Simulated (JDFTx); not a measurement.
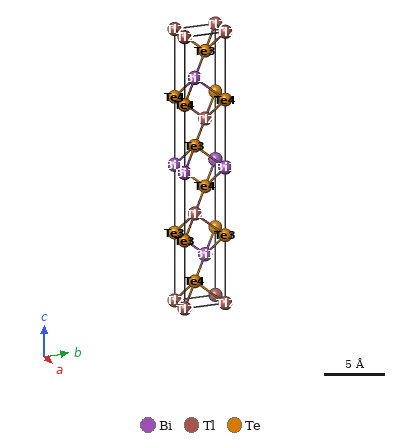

**Figure 1.** The input geometry (ball-and-stick view of the cell 3 times as large as that of the calculation, set on its symmetry axes, seen slightly off an axis; atoms are numbered from 1 in the order of the input). An atom can appear more than once, as a periodic image. Near neighbours in the periodic cell (some may lie outside the picture): Bi has 6 Te at 3.25 Å; Tl has 6 Te at 3.25 Å; Te has 3 Bi at 3.25 Å and 3 Tl at 3.25 Å.

## Band-structure run of TlBiTe₂

TlBiTe₂ (4 atoms in the cell), computed with Kohn-Sham DFT of a periodic cell, PBEsol, PseudoDojo-SR-PBEsol-0.4.1-standard, no spin polarisation (JDFTx 1.7.0 (patched build)).

The structure derives from an entry of the Crystallography Open Database.

The input:
```
include TlBiTe2.lattice
coords-type Lattice
include TlBiTe2.ionpos

ion-species pseudo/Bi.upf
ion-species pseudo/Tl.upf
ion-species pseudo/Te.upf
elec-cutoff 40 320
elec-ex-corr gga-PBEsol
elec-smearing Fermi 0.0018374661
elec-n-bands 39
electronic-minimize nIterations 30 energyDiffThreshold 1e-06
davidson-band-ratio 1.3
forces-output-coords Cartesian
include path.kpoints
symmetries none
fix-electron-density run.$VAR

dump-name bands.$VAR
dump End Ecomponents EigStats BandEigs Kpoints Forces
```

File TlBiTe2.lattice:
```
lattice \
    4.2770754240    -4.2770754240     0.0000000000 \
    2.4693706474     2.4693706474    -4.9387412947 \
   14.5619978955    14.5619978955    14.5619978955
```

File TlBiTe2.ionpos:
```
ion Bi     0.5000000000     0.5000000000     0.5000000000 1
ion Tl     0.0000000000     0.0000000000     0.0000000000 1
ion Te     0.2500000000     0.2500000000     0.2500000000 1
ion Te     0.7500000000     0.7500000000     0.7500000000 1
```

File path.kpoints:
```
kpoint +0.0000000000 +0.0000000000 +0.0000000000 0.020000000000
kpoint +0.0714285714 +0.0000000000 +0.0000000000 0.020000000000
kpoint +0.1428571429 +0.0000000000 +0.0000000000 0.020000000000
kpoint +0.2142857143 +0.0000000000 +0.0000000000 0.020000000000
kpoint +0.2857142857 +0.0000000000 +0.0000000000 0.020000000000
kpoint +0.3571428571 +0.0000000000 +0.0000000000 0.020000000000
kpoint +0.4285714286 +0.0000000000 +0.0000000000 0.020000000000
kpoint +0.5000000000 +0.0000000000 +0.0000000000 0.020000000000
kpoint +0.5000000000 +0.0464593572 -0.0464593572 0.020000000000
kpoint +0.5000000000 +0.0929187143 -0.0929187143 0.020000000000
kpoint +0.5000000000 +0.1393780715 -0.1393780715 0.020000000000
kpoint +0.5000000000 +0.1858374287 -0.1858374287 0.020000000000
kpoint +0.8141625713 +0.5000000000 +0.1858374287 0.020000000000
kpoint +0.7748922499 +0.5000000000 +0.2251077501 0.020000000000
kpoint +0.7356219285 +0.5000000000 +0.2643780715 0.020000000000
kpoint +0.6963516071 +0.5000000000 +0.3036483929 0.020000000000
kpoint +0.6570812857 +0.5000000000 +0.3429187143 0.020000000000
kpoint +0.6178109642 +0.5000000000 +0.3821890358 0.020000000000
kpoint +0.5785406428 +0.5000000000 +0.4214593572 0.020000000000
kpoint +0.5392703214 +0.5000000000 +0.4607296786 0.020000000000
kpoint +0.5000000000 +0.5000000000 +0.5000000000 0.020000000000
kpoint +0.3333333333 +0.3333333333 +0.3333333333 0.020000000000
kpoint +0.1666666667 +0.1666666667 +0.1666666667 0.020000000000
kpoint +0.0000000000 +0.0000000000 +0.0000000000 0.020000000000
kpoint +0.0381020794 +0.0000000000 -0.0381020794 0.020000000000
kpoint +0.0762041587 +0.0000000000 -0.0762041587 0.020000000000
kpoint +0.1143062381 +0.0000000000 -0.1143062381 0.020000000000
kpoint +0.1524083175 +0.0000000000 -0.1524083175 0.020000000000
kpoint +0.1905103969 +0.0000000000 -0.1905103969 0.020000000000
kpoint +0.2286124762 +0.0000000000 -0.2286124762 0.020000000000
kpoint +0.2667145556 +0.0000000000 -0.2667145556 0.020000000000
kpoint +0.3048166350 +0.0000000000 -0.3048166350 0.020000000000
kpoint +0.3429187143 +0.0000000000 -0.3429187143 0.020000000000
kpoint +0.6570812857 +0.3429187143 +0.0000000000 0.020000000000
kpoint +0.6178109642 +0.3821890358 +0.0000000000 0.020000000000
kpoint +0.5785406428 +0.4214593572 +0.0000000000 0.020000000000
kpoint +0.5392703214 +0.4607296786 +0.0000000000 0.020000000000
kpoint +0.5000000000 +0.5000000000 +0.0000000000 0.020000000000
kpoint +0.6570812857 +0.6570812857 +0.1858374287 0.020000000000
kpoint +0.6374461249 +0.6374461249 +0.2251077501 0.020000000000
kpoint +0.6178109642 +0.6178109642 +0.2643780715 0.020000000000
kpoint +0.5981758035 +0.5981758035 +0.3036483929 0.020000000000
kpoint +0.5785406428 +0.5785406428 +0.3429187143 0.020000000000
kpoint +0.5589054821 +0.5589054821 +0.3821890358 0.020000000000
kpoint +0.5392703214 +0.5392703214 +0.4214593572 0.020000000000
kpoint +0.5196351607 +0.5196351607 +0.4607296786 0.020000000000
kpoint +0.5000000000 +0.5000000000 +0.5000000000 0.020000000000
kpoint +0.5000000000 +0.0000000000 +0.0000000000 0.020000000000
kpoint +0.6570812857 +0.1714593572 +0.1714593572 0.020000000000
kpoint +0.8141625713 +0.3429187143 +0.3429187143 0.020000000000
```

Machine: 2 threads of AMD EPYC (Zen 3), 32 GiB of memory available, shared host.

Command:
```bash
jdftx -c 2 -i bands.in -o bands.out
```

Output:
```
*************** JDFTx 1.7.0 (patched build) ***************

Input parsed successfully to the following command list (including defaults):

basis kpoint-dependent
coords-type Lattice
core-overlap-check vector
coulomb-interaction Periodic
davidson-band-ratio 1.3
dump End Forces BandEigs EigStats Ecomponents Kpoints
dump-name bands.$VAR
elec-cutoff 40 320
elec-eigen-algo Davidson
elec-ex-corr gga-PBEsol
elec-n-bands 39 1
elec-smearing Fermi 0.00183747
electronic-minimize  \
	dirUpdateScheme      FletcherReeves \
	linminMethod         DirUpdateRecommended \
	nIterations          30 \
	history              15 \
	knormThreshold       0 \
	maxThreshold         no \
	energyDiffThreshold  1e-06 \
	nEnergyDiff          2 \
	convergeAll          no \
	alphaTstart          1 \
	alphaTmin            1e-10 \
	updateTestStepSize   yes \
	alphaTreduceFactor   0.1 \
	alphaTincreaseFactor 3 \
	nAlphaAdjustMax      3 \
	wolfeEnergy          0.0001 \
	wolfeGradient        0.9 \
	abortOnFailedStep    no \
	fdTest               no
exchange-regularization WignerSeitzTruncated
fix-electron-density run.$VAR
fluid None
fluid-ex-corr lda-TF lda-PZ
fluid-gummel-loop 10 1.000000e-05
fluid-minimize  \
	dirUpdateScheme      PolakRibiere \
	linminMethod         DirUpdateRecommended \
	nIterations          100 \
	history              15 \
	knormThreshold       0 \
	maxThreshold         no \
	energyDiffThreshold  0 \
	nEnergyDiff          2 \
	convergeAll          no \
	alphaTstart          1 \
	alphaTmin            1e-10 \
	updateTestStepSize   yes \
	alphaTreduceFactor   0.1 \
	alphaTincreaseFactor 3 \
	nAlphaAdjustMax      3 \
	wolfeEnergy          0.0001 \
	wolfeGradient        0.9 \
	abortOnFailedStep    no \
	fdTest               no
fluid-solvent H2O 55.338 ScalarEOS \
	epsBulk 78.4 \
	pMol 0.92466 \
	epsInf 1.77 \
	Pvap 1.06736e-10 \
	sigmaBulk 4.62e-05 \
	Rvdw 2.61727 \
	Res 1.42 \
	tauNuc 343133 \
	poleEl 15 7 1
forces-output-coords Cartesian
ion Bi   0.500000000000000   0.500000000000000   0.500000000000000 1
ion Tl   0.000000000000000   0.000000000000000   0.000000000000000 1
ion Te   0.250000000000000   0.250000000000000   0.250000000000000 1
ion Te   0.750000000000000   0.750000000000000   0.750000000000000 1
ion-species pseudo/Bi.upf
ion-species pseudo/Tl.upf
ion-species pseudo/Te.upf
ion-width 0
ionic-minimize  \
	dirUpdateScheme      L-BFGS \
	linminMethod         DirUpdateRecommended \
	nIterations          0 \
	history              15 \
	knormThreshold       0.0001 \
	maxThreshold         no \
	energyDiffThreshold  1e-06 \
	nEnergyDiff          2 \
	convergeAll          no \
	alphaTstart          1 \
	alphaTmin            1e-10 \
	updateTestStepSize   yes \
	alphaTreduceFactor   0.1 \
	alphaTincreaseFactor 3 \
	nAlphaAdjustMax      3 \
	wolfeEnergy          0.0001 \
	wolfeGradient        0.9 \
	abortOnFailedStep    no \
	fdTest               no
kpoint   0.000000000000   0.000000000000   0.000000000000  0.02000000000000
kpoint   0.071428571400   0.000000000000   0.000000000000  0.02000000000000
kpoint   0.142857142900   0.000000000000   0.000000000000  0.02000000000000
kpoint   0.214285714300   0.000000000000   0.000000000000  0.02000000000000
kpoint   0.285714285700   0.000000000000   0.000000000000  0.02000000000000
kpoint   0.357142857100   0.000000000000   0.000000000000  0.02000000000000
kpoint   0.428571428600   0.000000000000   0.000000000000  0.02000000000000
kpoint   0.500000000000   0.000000000000   0.000000000000  0.02000000000000
kpoint   0.500000000000   0.046459357200  -0.046459357200  0.02000000000000
kpoint   0.500000000000   0.092918714300  -0.092918714300  0.02000000000000
kpoint   0.500000000000   0.139378071500  -0.139378071500  0.02000000000000
kpoint   0.500000000000   0.185837428700  -0.185837428700  0.02000000000000
kpoint   0.814162571300   0.500000000000   0.185837428700  0.02000000000000
kpoint   0.774892249900   0.500000000000   0.225107750100  0.02000000000000
kpoint   0.735621928500   0.500000000000   0.264378071500  0.02000000000000
kpoint   0.696351607100   0.500000000000   0.303648392900  0.02000000000000
kpoint   0.657081285700   0.500000000000   0.342918714300  0.02000000000000
kpoint   0.617810964200   0.500000000000   0.382189035800  0.02000000000000
kpoint   0.578540642800   0.500000000000   0.421459357200  0.02000000000000
kpoint   0.539270321400   0.500000000000   0.460729678600  0.02000000000000
kpoint   0.500000000000   0.500000000000   0.500000000000  0.02000000000000
kpoint   0.333333333300   0.333333333300   0.333333333300  0.02000000000000
kpoint   0.166666666700   0.166666666700   0.166666666700  0.02000000000000
kpoint   0.000000000000   0.000000000000   0.000000000000  0.02000000000000
kpoint   0.038102079400   0.000000000000  -0.038102079400  0.02000000000000
kpoint   0.076204158700   0.000000000000  -0.076204158700  0.02000000000000
kpoint   0.114306238100   0.000000000000  -0.114306238100  0.02000000000000
kpoint   0.152408317500   0.000000000000  -0.152408317500  0.02000000000000
kpoint   0.190510396900   0.000000000000  -0.190510396900  0.02000000000000
kpoint   0.228612476200   0.000000000000  -0.228612476200  0.02000000000000
kpoint   0.266714555600   0.000000000000  -0.266714555600  0.02000000000000
kpoint   0.304816635000   0.000000000000  -0.304816635000  0.02000000000000
kpoint   0.342918714300   0.000000000000  -0.342918714300  0.02000000000000
kpoint   0.657081285700   0.342918714300   0.000000000000  0.02000000000000
kpoint   0.617810964200   0.382189035800   0.000000000000  0.02000000000000
kpoint   0.578540642800   0.421459357200   0.000000000000  0.02000000000000
kpoint   0.539270321400   0.460729678600   0.000000000000  0.02000000000000
kpoint   0.500000000000   0.500000000000   0.000000000000  0.02000000000000
kpoint   0.657081285700   0.657081285700   0.185837428700  0.02000000000000
kpoint   0.637446124900   0.637446124900   0.225107750100  0.02000000000000
kpoint   0.617810964200   0.617810964200   0.264378071500  0.02000000000000
kpoint   0.598175803500   0.598175803500   0.303648392900  0.02000000000000
kpoint   0.578540642800   0.578540642800   0.342918714300  0.02000000000000
kpoint   0.558905482100   0.558905482100   0.382189035800  0.02000000000000
kpoint   0.539270321400   0.539270321400   0.421459357200  0.02000000000000
kpoint   0.519635160700   0.519635160700   0.460729678600  0.02000000000000
kpoint   0.500000000000   0.500000000000   0.500000000000  0.02000000000000
kpoint   0.500000000000   0.000000000000   0.000000000000  0.02000000000000
kpoint   0.657081285700   0.171459357200   0.171459357200  0.02000000000000
kpoint   0.814162571300   0.342918714300   0.342918714300  0.02000000000000
kpoint-folding 1 1 1
latt-move-scale 1 1 1
latt-scale 1 1 1
lattice  \
	   4.277075424000000   -4.277075424000000    0.000000000000000  \
	   2.469370647400000    2.469370647400000   -4.938741294700000  \
	  14.561997895499999   14.561997895499999   14.561997895499999
lattice-minimize  \
	dirUpdateScheme      L-BFGS \
	linminMethod         DirUpdateRecommended \
	nIterations          0 \
	history              15 \
	knormThreshold       0 \
	maxThreshold         no \
	energyDiffThreshold  1e-06 \
	nEnergyDiff          2 \
	convergeAll          no \
	alphaTstart          1 \
	alphaTmin            1e-10 \
	updateTestStepSize   yes \
	alphaTreduceFactor   0.1 \
	alphaTincreaseFactor 3 \
	nAlphaAdjustMax      3 \
	wolfeEnergy          0.0001 \
	wolfeGradient        0.9 \
	abortOnFailedStep    no \
	fdTest               no
lcao-params -1 1e-06 0.00183747
pcm-variant GLSSA13
perturb-minimize  \
	nIterations            0 \
	algorithm              MINRES \
	residualTol            0.0001 \
	residualDiffThreshold  0.0001 \
	CGBypass               no \
	recomputeResidual      no
spintype no-spin
subspace-rotation-factor 1 yes
symmetries none
symmetry-threshold 0.0001

Applied RMS atom displacement 0 bohrs to make symmetries exact.

---------- Initializing the Grid ----------
R =
[      4.27708     -4.27708            0  ]
[      2.46937      2.46937     -4.93874  ]
[       14.562       14.562       14.562  ]
unit cell volume = 922.795
G =
[   0.734519   0.424075   0.143826  ]
[  -0.734519   0.424075   0.143826  ]
[ 1.34372e-17  -0.848149   0.143826  ]
Minimum fftbox size, Smin = [  124  124  124  ]
Chosen fftbox size, S = [  126  126  126  ]

---------- Initializing tighter grid for wavefunction operations ----------
R =
[      4.27708     -4.27708            0  ]
[      2.46937      2.46937     -4.93874  ]
[       14.562       14.562       14.562  ]
unit cell volume = 922.795
G =
[   0.734519   0.424075   0.143826  ]
[  -0.734519   0.424075   0.143826  ]
[ 1.34372e-17  -0.848149   0.143826  ]
Minimum fftbox size, Smin = [  88  88  88  ]
Chosen fftbox size, S = [  90  90  90  ]

---------- Exchange Correlation functional ----------
Initalized PBEsol GGA exchange.
Initalized PBEsol GGA correlation.

---------- Setting up pseudopotentials ----------
Width of ionic core gaussian charges (only for fluid interactions / plotting) set to 0

Reading pseudopotential file 'pseudo/Bi.upf':
  'Bi' pseudopotential, 'PBESOL' functional
  Generated using ONCVPSP code by D. R. Hamann
  15 valence electrons, 3 orbitals, 6 projectors, 1001 radial grid points, with lMax = 2
    5D    l: 2   occupation: 10.0   eigenvalue: -0.994461
    6S    l: 0   occupation:  2.0   eigenvalue: -0.534159
    6P    l: 1   occupation:  3.0   eigenvalue: -0.168956
  Core radius for overlap checks: 2.37 bohrs.

Reading pseudopotential file 'pseudo/Tl.upf':
  'Tl' pseudopotential, 'PBESOL' functional
  Generated using ONCVPSP code by D. R. Hamann
  13 valence electrons, 3 orbitals, 6 projectors, 1001 radial grid points, with lMax = 2
    5D    l: 2   occupation: 10.0   eigenvalue: -0.568842
    6S    l: 0   occupation:  2.0   eigenvalue: -0.352669
    6P    l: 1   occupation:  1.0   eigenvalue: -0.086772
  Core radius for overlap checks: 2.46 bohrs.

Reading pseudopotential file 'pseudo/Te.upf':
  'Te' pseudopotential, 'PBESOL' functional
  Generated using ONCVPSP code by D. R. Hamann
  16 valence electrons, 3 orbitals, 6 projectors, 1001 radial grid points, with lMax = 2
    4D    l: 2   occupation: 10.0   eigenvalue: -1.528329
    5S    l: 0   occupation:  2.0   eigenvalue: -0.556831
    5P    l: 1   occupation:  4.0   eigenvalue: -0.219319
  Core radius for overlap checks: 2.04 bohrs.

Initialized 3 species with 4 total atoms.

Folded 50 k-points by 1x1x1 to 50 k-points.

---------- Setting up k-points, bands, fillings ----------
No reducable k-points.
Computing the number of bands and number of electrons
Calculating initial fillings.
nElectrons:  60.000000   nBands: 39   nStates: 50

----- Setting up reduced wavefunction bases (one per k-point) -----
average nbasis = 11147.840 , ideal nbasis = 11150.373

---------- Setting up ewald sum ----------
Optimum gaussian width for ewald sums = 3.355629 bohr.
Real space sum over 2197 unit cells with max indices [  6  6  6  ]
Reciprocal space sum over 4913 terms with max indices [  8  8  8  ]

---------- Allocating electronic variables ----------
Reading n from file 'run.n' ... done
Initializing wave functions:  linear combination of atomic orbitals
Note: number of bands (39) exceeds available atomic orbitals (36)

----------- Band structure minimization -------------
Minimization will be done independently for each quantum number.

---- Minimization of quantum number:     0  [ +0.0000000 +0.0000000 +0.0000000 ]  0.040000000 ----
BandDavidson: Iter:   0  Eband: -0.263669876251234
BandDavidson: Iter:   1  Eband: -0.291497244968619  dEband: -2.782737e-02
BandDavidson: Iter:   2  Eband: -0.300071751243930  dEband: -8.574506e-03
BandDavidson: Iter:   3  Eband: -0.302229944435463  dEband: -2.158193e-03
[... 721 lines of inner loops ...]
BandDavidson: Iter:  10  Eband: -0.302546140776738  dEband: -2.151453e-06
BandDavidson: Iter:  11  Eband: -0.302547093389694  dEband: -9.526130e-07
BandDavidson: Converged (dEband<1.000000e-06)
	FillingsUpdate:  mu: +0.331746244  nElectrons: 60.000000
WARNING: these k-points are no uniform mesh, so that mu and the fillings of partly filled bands are only those of these points: take mu from the calculation that made the density or potential.

Dumping 'bands.eigStats' ...
	eMin: -1.017887 at state 0 ( [ +0.000000 +0.000000 +0.000000 ] spin 0 )
	HOMO: +0.328334 at state 0 ( [ +0.000000 +0.000000 +0.000000 ] spin 0 )
	mu  : +0.331746
	LUMO: +0.333936 at state 37 ( [ +0.500000 +0.500000 +0.000000 ] spin 0 )
	eMax: +0.649834 at state 15 ( [ -0.303648 +0.500000 +0.303648 ] spin 0 )
	HOMO-LUMO gap: +0.005602
	Optical gap  : +0.010979 at state 23 ( [ +0.000000 +0.000000 +0.000000 ] spin 0 )
Done!
```

Key numbers:

```tsv
quantity	value
outcome	converged
space group (tolerance 0.01 Å)	R-3m (166)
electrons treated	60
Fermi energy	9.084 eV
gap on the band path	0.15 eV
wall time	9.7 min (CPU time 17 min)
peak memory	0.69 GiB
```

Notes:

Points of doubt noted for this run: coarse mesh. Spin–orbit coupling is left out, which matters for Bi and Tl. The k-point mesh is coarse for a cell of this size, so the results may not be converged.
